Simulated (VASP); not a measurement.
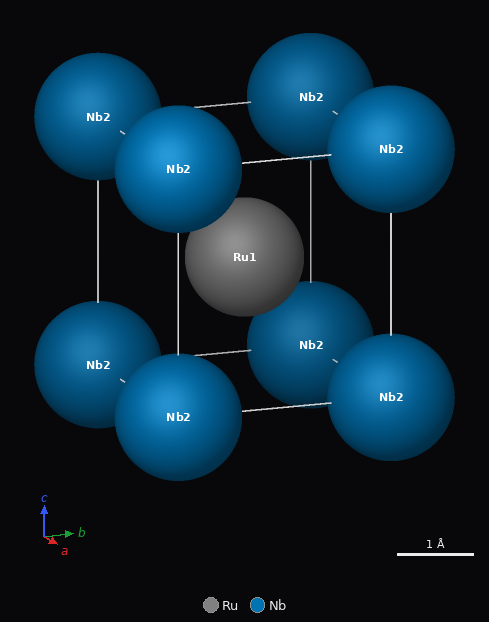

Fig. 1: The structure as given in the input (spheres-only view of the cell of the calculation, seen slightly off an axis; atoms are numbered from 1 in the order of the input).

Geometry relaxation of NbRu (part 1 of 2)

The run: geometry relaxation of NbRu (P4/mmm, 2 atoms in the cell). Method and program: Kohn-Sham DFT of a periodic cell, LDA, VASP PAW LDA potentials, recommended, no spin polarisation (VASP 6.6.1).

The structure derives from an entry of the Crystallography Open Database. Some settings of this run were made unusual or wrong on purpose.

INCAR
```
PREC = Normal
ENCUT = 250
EDIFF = 1E-6
ISMEAR = -1
SIGMA = 0.05
LREAL = F
LASPH = T
NELM = 56
ALGO = Normal
ISIF = 3
LWAVE = F
LCHARG = F
GGA = CA
IBRION = 2
NSW = 30
EDIFFG = -0.02
PSTRESS = 0
```

KPOINTS
```
regular mesh
0
Gamma
  9 9 8
```

POSCAR
```
NbRu
1.0
    3.0000000000      0.0000000000      0.0000000000
    0.0000000000      3.0000000000      0.0000000000
    0.0000000000      0.0000000000      3.3800000000
Ru Nb
1 1
Direct
    0.5000000000      0.5000000000      0.5000000000
    0.0000000000      0.0000000000      0.0000000000
```

Machine: 1 thread of Intel Xeon @ 2.90GHz (Ice Lake), 360 GiB of memory available, shared host.

Run as:
```bash
cat potpaw_LDA.64/Ru_pv/POTCAR potpaw_LDA.64/Nb_sv/POTCAR > POTCAR
mpirun -np 1 vasp_std > vasp.out
```

OSZICAR
```
N       E                     dE             d eps       ncg     rms          rms(c)
DAV:   1     0.169624461381E+03    0.16962E+03   -0.11136E+04  2742   0.102E+03
DAV:   2    -0.180305780171E+02   -0.18766E+03   -0.18567E+03  3283   0.404E+02
DAV:   3    -0.232856293324E+02   -0.52551E+01   -0.51699E+01  3578   0.613E+01
DAV:   4    -0.234893909394E+02   -0.20376E+00   -0.20176E+00  3882   0.114E+01
DAV:   5    -0.234936508857E+02   -0.42599E-02   -0.42403E-02  3790   0.136E+00    0.140E+01
DAV:   6    -0.224066734463E+02    0.10870E+01   -0.23198E+00  3734   0.150E+01    0.498E+00
DAV:   7    -0.222773362605E+02    0.12934E+00   -0.80605E-01  3384   0.784E+00    0.128E+00
DAV:   8    -0.222672839758E+02    0.10052E-01   -0.18748E-01  3842   0.267E+00    0.963E-01
DAV:   9    -0.222635651411E+02    0.37188E-02   -0.46176E-02  3638   0.173E+00    0.185E-01
DAV:  10    -0.222629433324E+02    0.62181E-03   -0.36698E-03  4082   0.422E-01    0.320E-02
DAV:  11    -0.222629235609E+02    0.19772E-04   -0.87262E-05  3810   0.876E-02    0.191E-02
DAV:  12    -0.222629222942E+02    0.12667E-05   -0.12098E-05  4033   0.287E-02    0.513E-03
DAV:  13    -0.222629221294E+02    0.16472E-06   -0.70775E-07  1484   0.101E-02
   1 F= -.22262922E+02 E0= -.22250196E+02  d E =-.222629E+02
       N       E                     dE             d eps       ncg     rms          rms(c)
DAV:   1    -0.270498674288E+02   -0.47869E+01   -0.12994E+02  2550   0.144E+02    0.275E+01
DAV:   2    -0.242192777205E+02    0.28306E+01   -0.50482E+01  2716   0.569E+01    0.114E+01
DAV:   3    -0.222025165427E+02    0.20168E+01   -0.15485E+01  3612   0.306E+01    0.419E+00
DAV:   4    -0.219454067642E+02    0.25711E+00   -0.16691E+00  3438   0.113E+01    0.371E+00
DAV:   5    -0.219847281808E+02   -0.39321E-01   -0.20730E-01  4395   0.239E+00    0.168E+00
DAV:   6    -0.220062086092E+02   -0.21480E-01   -0.37092E-02  4689   0.101E+00    0.376E-01
DAV:   7    -0.220081522101E+02   -0.19436E-02   -0.38616E-03  4491   0.523E-01    0.101E-01
DAV:   8    -0.220081734282E+02   -0.21218E-04   -0.21592E-04  3167   0.986E-02    0.407E-02
DAV:   9    -0.220081673516E+02    0.60766E-05   -0.16404E-05  4072   0.329E-02    0.132E-02
DAV:  10    -0.220081680833E+02   -0.73166E-06   -0.15370E-06  1882   0.128E-02
   2 F= -.22008168E+02 E0= -.21998809E+02  d E =0.254754E+00
       N       E                     dE             d eps       ncg     rms          rms(c)
DAV:   1    -0.256514991884E+02   -0.36433E+01   -0.83889E+01  2550   0.118E+02    0.142E+01
DAV:   2    -0.259375101177E+02   -0.28601E+00   -0.65509E+01  3438   0.524E+01    0.149E+01
DAV:   3    -0.223815880083E+02    0.35559E+01   -0.31199E+01  4024   0.324E+01    0.486E+00
DAV:   4    -0.222385429267E+02    0.14305E+00   -0.13442E+00  3459   0.956E+00    0.182E+00
DAV:   5    -0.222613858793E+02   -0.22843E-01   -0.10398E-01  4363   0.198E+00    0.117E+00
DAV:   6    -0.222748477439E+02   -0.13462E-01   -0.17270E-02  4305   0.608E-01    0.688E-01
DAV:   7    -0.222821457747E+02   -0.72980E-02   -0.13341E-02  4709   0.656E-01    0.144E-01
DAV:   8    -0.222821803790E+02   -0.34604E-04   -0.35947E-04  2912   0.162E-01    0.337E-02
DAV:   9    -0.222821802048E+02    0.17418E-06   -0.43014E-05  4424   0.521E-02    0.104E-02
DAV:  10    -0.222821793336E+02    0.87120E-06   -0.29999E-06  2777   0.896E-03
   3 F= -.22282179E+02 E0= -.22269957E+02  d E =-.192572E-01
       N       E                     dE             d eps       ncg     rms          rms(c)
DAV:   1    -0.222825133265E+02   -0.33312E-03   -0.74789E-03  2570   0.109E+00    0.157E-01
DAV:   2    -0.222824987392E+02    0.14587E-04   -0.51816E-03  3081   0.491E-01    0.130E-01
DAV:   3    -0.222822168970E+02    0.28184E-03   -0.21890E-03  3773   0.291E-01    0.314E-02
DAV:   4    -0.222822017984E+02    0.15099E-04   -0.13309E-04  3716   0.983E-02    0.187E-02
DAV:   5    -0.222822039839E+02   -0.21855E-05   -0.79925E-06  3374   0.195E-02    0.817E-03
DAV:   6    -0.222822055883E+02   -0.16043E-05   -0.65241E-06  3461   0.155E-02    0.431E-03
DAV:   7    -0.222822055173E+02    0.70967E-07   -0.32842E-07  1331   0.587E-03
   4 F= -.22282206E+02 E0= -.22270004E+02  d E =-.192834E-01
       N       E                     dE             d eps       ncg     rms          rms(c)
DAV:   1    -0.222822965370E+02   -0.90949E-04   -0.24093E-03  2566   0.619E-01    0.883E-02
DAV:   2    -0.222822938743E+02    0.26627E-05   -0.16803E-03  3081   0.279E-01    0.739E-02
DAV:   3    -0.222822023531E+02    0.91521E-04   -0.70538E-04  3751   0.165E-01    0.176E-02
DAV:   4    -0.222821976596E+02    0.46935E-05   -0.42096E-05  3731   0.553E-02    0.106E-02
DAV:   5    -0.222821983336E+02   -0.67397E-06   -0.22245E-06  2066   0.111E-02
   5 F= -.22282198E+02 E0= -.22270009E+02  d E =-.192762E-01
       N       E                     dE             d eps       ncg     rms          rms(c)
DAV:   1    -0.222844310122E+02   -0.22334E-02   -0.10946E-01  2568   0.337E+00    0.291E-01
DAV:   2    -0.222829757324E+02    0.14553E-02   -0.38306E-03  2957   0.531E-01    0.138E-01
DAV:   3    -0.222827476786E+02    0.22805E-03   -0.30424E-03  3453   0.368E-01    0.113E-01
DAV:   4    -0.222825486410E+02    0.19904E-03   -0.12972E-03  3441   0.230E-01    0.204E-02
DAV:   5    -0.222825485881E+02    0.52890E-07   -0.21109E-05  3073   0.375E-02    0.817E-03
DAV:   6    -0.222825485057E+02    0.82474E-07   -0.14321E-06  1915   0.113E-02
   6 F= -.22282549E+02 E0= -.22270485E+02  d E =-.350172E-03
       N       E                     dE             d eps       ncg     rms          rms(c)
DAV:   1    -0.222833012741E+02   -0.75269E-03   -0.40562E-02  2568   0.205E+00    0.176E-01
DAV:   2    -0.222827617160E+02    0.53956E-03   -0.13844E-03  2956   0.322E-01    0.836E-02
DAV:   3    -0.222826718744E+02    0.89842E-04   -0.10756E-03  3443   0.219E-01    0.663E-02
DAV:   4    -0.222826044561E+02    0.67418E-04   -0.44924E-04  3465   0.135E-01    0.125E-02
DAV:   5    -0.222826044294E+02    0.26640E-07   -0.72330E-06  2802   0.218E-02
   7 F= -.22282604E+02 E0= -.22270650E+02  d E =-.406096E-03
```

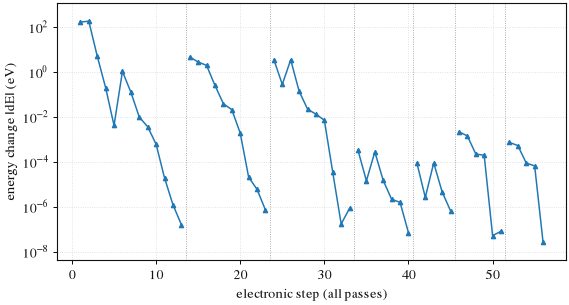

Fig. 2: Convergence of the self-consistent field: energy change |dE| against the electronic step. Each stretch between dotted lines is the SCF of one geometry step of a relaxation. The 7 ionic steps take 5 to 13 electronic steps each. The density is held fixed in the first few steps, and dE rises again when its update begins.

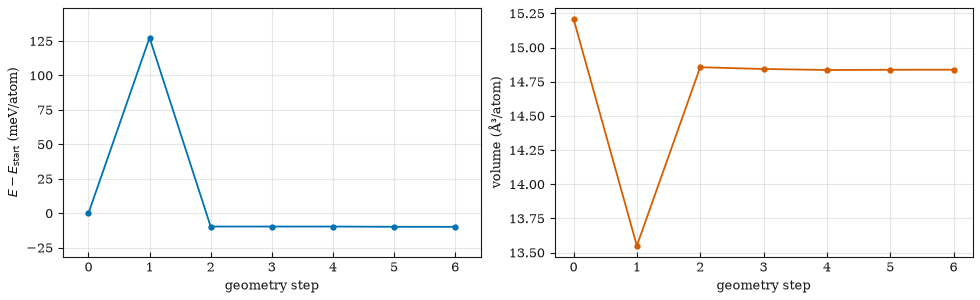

Fig. 3: Progress of the relaxation, step by step (steps are counted from 0).

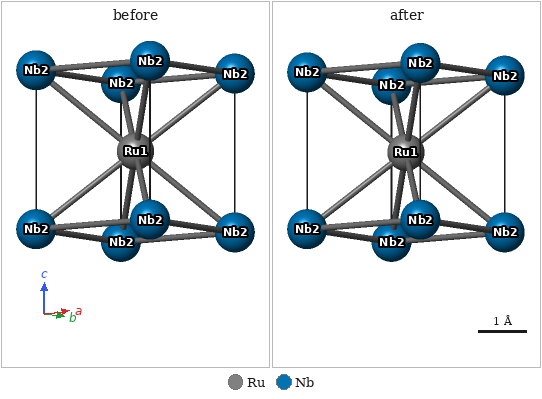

Fig. 4: Before (left) and after (right) the relaxation, at one scale (ball-and-stick view of the cell of the calculation, seen at an oblique angle). Over 6 geometry steps the energy falls by 9.8 meV per atom. All forces vanish by symmetry, so only the cell relaxes. The atoms keep their places relative to the cell (all moves are under 0.005 Å). The volume changes by −2.4 %, with a = b 3.000 → 2.983 Å (−0.6 %), c 3.380 → 3.335 Å (−1.3 %). Among the contacts that change: Ru1–Nb2 2.712 → 2.689 Å, Ru1–Ru1 3.000 → 2.983 Å, Nb2–Nb2 3.000 → 2.983 Å. The space group stays P4/mmm (No. 123). (Atoms are counted from 1 in the order of the input.)

Parts of OUTCAR
```
PREC = Normal
   ENCUT = 250
   EDIFF = 1E-6
   ISMEAR = -1
   LREAL = F
   LASPH = T
   NELM = 56
   ISIF = 3
   GGA = CA
   IBRION = 2
   NSW = 30
   EDIFFG = -0.02
   PSTRESS = 0

 ion  position               nearest neighbor table
   1  0.500  0.500  0.500-   2 2.71   2 2.71   2 2.71   2 2.71   2 2.71   2 2.71   2 2.71   2 2.71

   2  0.000  0.000  0.000-   1 2.71   1 2.71   1 2.71   1 2.71   1 2.71   1 2.71   1 2.71   1 2.71

  LATTYP: Found a simple tetragonal cell.
 ALAT       =     3.0000000000
 C/A-ratio  =     1.1266666667

  Lattice vectors:

 A1 = (   3.0000000000,   0.0000000000,   0.0000000000)
 A2 = (   0.0000000000,   3.0000000000,   0.0000000000)
 A3 = (   0.0000000000,   0.0000000000,   3.3800000000)

Analysis of symmetry for initial positions (statically):
=====================================================================
 Subroutine PRICEL returns:
 Original cell was already a primitive cell.

 Routine SETGRP: Setting up the symmetry group for a
 simple tetragonal supercell.

 Subroutine GETGRP returns: Found 16 space group operations
 (whereof 16 operations were pure point group operations)
 out of a pool of 16 trial point group operations.

The static configuration has the point symmetry D_4h.

Analysis of symmetry for dynamics (positions and initial velocities):
=====================================================================
 Subroutine PRICEL returns:
 Original cell was already a primitive cell.

 Routine SETGRP: Setting up the symmetry group for a
 simple tetragonal supercell.

 Subroutine GETGRP returns: Found 16 space group operations
 (whereof 16 operations were pure point group operations)
 out of a pool of 16 trial point group operations.

The dynamic configuration has the point symmetry D_4h.

 Subroutine INISYM returns: Found 16 space group operations
 (whereof 16 operations are pure point group operations),
 and found     1 'primitive' translations

----------------------------------------------------------------------------------------

                                     Primitive cell

  volume of cell :      30.4200

  direct lattice vectors                    reciprocal lattice vectors
     3.000000000  0.000000000  0.000000000     0.333333333  0.000000000  0.000000000
     0.000000000  3.000000000  0.000000000     0.000000000  0.333333333  0.000000000
     0.000000000  0.000000000  3.380000000     0.000000000  0.000000000  0.295857988

  length of vectors
     3.000000000  3.000000000  3.380000000     0.333333333  0.333333333  0.295857988

  position of ions in fractional coordinates (direct lattice)
     0.500000000  0.500000000  0.500000000
     0.000000000  0.000000000  0.000000000

  ion indices of the primitive-cell ions
   primitive index   ion index
                 1           1
                 2           2

----------------------------------------------------------------------------------------

 KPOINTS: regular mesh

Automatic generation of k-mesh.
 Grid dimensions read from file:
 generate k-points for:    9    9    8

 Generating k-lattice:

  Cartesian coordinates                     Fractional coordinates (reciprocal lattice)
     0.037037037  0.000000000  0.000000000     0.111111111  0.000000000  0.000000000
     0.000000000  0.037037037  0.000000000     0.000000000  0.111111111  0.000000000
     0.000000000  0.000000000  0.036982249     0.000000000  0.000000000  0.125000000

  Length of vectors
     0.037037037  0.037037037  0.036982249

  Shift w.r.t. Gamma in fractional coordinates (k-lattice)
     0.000000000  0.000000000  0.000000000

 Subroutine IBZKPT returns following result:
 ===========================================

 Found     75 irreducible k-points:

 Following reciprocal coordinates:
            Coordinates               Weight
  0.000000  0.000000  0.000000      1.000000
  0.111111  0.000000  0.000000      4.000000
  0.222222  0.000000  0.000000      4.000000
  0.333333  0.000000  0.000000      4.000000
  0.444444  0.000000  0.000000      4.000000
  0.111111  0.111111  0.000000      4.000000
  0.222222  0.111111  0.000000      8.000000
  0.333333  0.111111  0.000000      8.000000
  0.444444  0.111111  0.000000      8.000000
  0.222222  0.222222  0.000000      4.000000
  0.333333  0.222222  0.000000      8.000000
  0.444444  0.222222  0.000000      8.000000
  0.333333  0.333333  0.000000      4.000000
  0.444444  0.333333  0.000000      8.000000
  0.444444  0.444444  0.000000      4.000000
  0.000000  0.000000  0.125000      2.000000
  0.111111  0.000000  0.125000      8.000000
  0.222222  0.000000  0.125000      8.000000
  0.333333  0.000000  0.125000      8.000000
  0.444444  0.000000  0.125000      8.000000
  0.111111  0.111111  0.125000      8.000000
  0.222222  0.111111  0.125000     16.000000
  0.333333  0.111111  0.125000     16.000000
  0.444444  0.111111  0.125000     16.000000
 [... further k-points ...]
   k-points           NKPTS =     75   k-points in BZ     NKDIM =     75   number of bands    NBANDS=     17
   number of dos      NEDOS =    301   number of ions     NIONS =      2
   total plane-waves  NPLWV =   2016
   dimension x,y,z NGX =    12 NGY =   12 NGZ =   14
   dimension x,y,z NGXF=    24 NGYF=   24 NGZF=   28
   ions per type =               1   1
   NGX,Y,Z   is equivalent  to a cutoff of   6.65,  6.65,  6.89 a.u.
   NGXF,Y,Z  is equivalent  to a cutoff of  13.30, 13.30, 13.77 a.u.
 SYSTEM =  unknown system
   PREC   = normal    normal or accurate (medium, high low for compatibility)
   ISTART =      0    job   : 0-new  1-cont  2-samecut
   ICHARG =      2    charge: 1-file 2-atom 10-const
   ISPIN  =      1    spin polarized calculation?
   LNONCOLLINEAR =      F non collinear calculations
   LSORBIT =      F    spin-orbit coupling
   LASPH  =      T    aspherical Exc in radial PAW
   ENCUT  =  250.0 eV  18.37 Ry    4.29 a.u.   3.87  3.87  4.36*2*pi/ulx,y,z
   NELM   =     56;   NELMIN=  2; NELMDL= -5     # of ELM steps
   EDIFF  = 0.1E-05   stopping-criterion for ELM
   LREAL  =      F    real-space projection
   EDIFFG = -.2E-01   stopping-criterion for IOM
   NSW    =     30    number of steps for IOM
   IBRION =      2    ionic relax: 0-MD 1-quasi-New 2-CG
   NFREE  =      1    steps in history (QN), initial steepest desc. (CG)
   ISIF   =      3    stress and relaxation
   ISYM   =      2    0-nonsym 1-usesym 2-fastsym
   POTIM  = 0.5000    time-step for ionic-motion
   TEBEG  =    0.0;   TEEND  =   0.0 temperature during run
   PSTRESS=    0.0 pullay stress
   NELECT =      27.0000    total number of electrons
   NUPDOWN=      -1.0000    fix difference up-down
   EMIN   =  10.00;   EMAX   =-10.00  energy-range for DOS
   EFERMI =   0.00;   METHOD = LEGACY
   ISMEAR =    -1;   SIGMA  =   0.05  broadening in eV -4-tet -1-fermi 0-gaus
   EFERMI_NEDOS =   21; number of points for ismear=-14 and -15
   IALGO  =     38    algorithm
   IMIX   =      4    mixing-type and parameters
     AMIX     =   0.40;   BMIX     =  1.00
     AMIX_MAG =   1.60;   BMIX_MAG =  1.00
  volume/ion in A,a.u.               =      15.21       102.64
  Fermi-wavevector in a.u.,A,eV,Ry     =   1.573293  2.973093 33.677844  2.475252
  Thomas-Fermi vector in A             =   2.674599
   LORBIT       =      0    0 simple, 1 ext, 2 COOP (PROOUT), +10 PAW based schemes
   GGA     = CA    functional components
   LHFCALC =     F    Hartree Fock is set to
   AEXX    =    0.0000 exact exchange contribution
   IVDW    =     0    specifies the selected vdW correction
   LEPSILON=     F    determine dielectric tensor
   LRPA    =     F    only Hartree local field effects (RPA)
 conjugate gradient relaxation of ions
 non-spin polarized calculation
  energy-cutoff  :      250.00
  volume of cell :       30.42
 maximum number of plane-waves:       296
   NGX =  7   NGY =  7   NGZ =  9

--------------------------------------- Ionic step        1  -------------------------------------------

 number of electron      26.9999869 magnetization

 Free energy of the ion-electron system (eV)
  ---------------------------------------------------
  ext. energy  EPLUGINS =         0.00000000
  ---------------------------------------------------
  free energy    TOTEN  =       -22.26292213 eV

  energy without entropy =      -22.23746899  energy(sigma->0) =      -22.25019556

------------------------ aborting loop because EDIFF is reached ----------------------------------------

  FORCE on cell =-STRESS in cart. coord.  units (eV):
  Direction    XX          YY          ZZ          XY          YZ          ZX
  --------------------------------------------------------------------------------------
  -------------------------------------------------------------------------------------
  Total       -1.4785638     -1.4785638     -1.7407063      0.0000000      0.0000000      0.0000000
  in kB      -77.8738125    -77.8738125    -91.6804770      0.0000000      0.0000000      0.0000000
  external PRESSURE =     -82.4760340 kB  Pullay stress =       0.0000000 kB

 VOLUME and BASIS-vectors are now :
 -----------------------------------------------------------------------------
  energy-cutoff  :      250.00
  volume of cell :       30.42
      direct lattice vectors                 reciprocal lattice vectors
     3.000000000  0.000000000  0.000000000     0.333333333  0.000000000  0.000000000
     0.000000000  3.000000000  0.000000000     0.000000000  0.333333333  0.000000000
     0.000000000  0.000000000  3.380000000     0.000000000  0.000000000  0.295857988

 POSITION                                       TOTAL-FORCE (eV/Angst)
 -----------------------------------------------------------------------------------
      1.50000      1.50000      1.69000         0.000000      0.000000      0.000000
      0.00000      0.00000      0.00000         0.000000      0.000000      0.000000
 -----------------------------------------------------------------------------------
    total drift:                                0.000000      0.000000     -0.000000
```

Run time: the LDA cell relaxation behind this (2 atoms in its input) took 52 s of wall time on one MPI rank of Intel Xeon Platinum 8375C (Ice Lake). The machine was shared, so the time is rough.
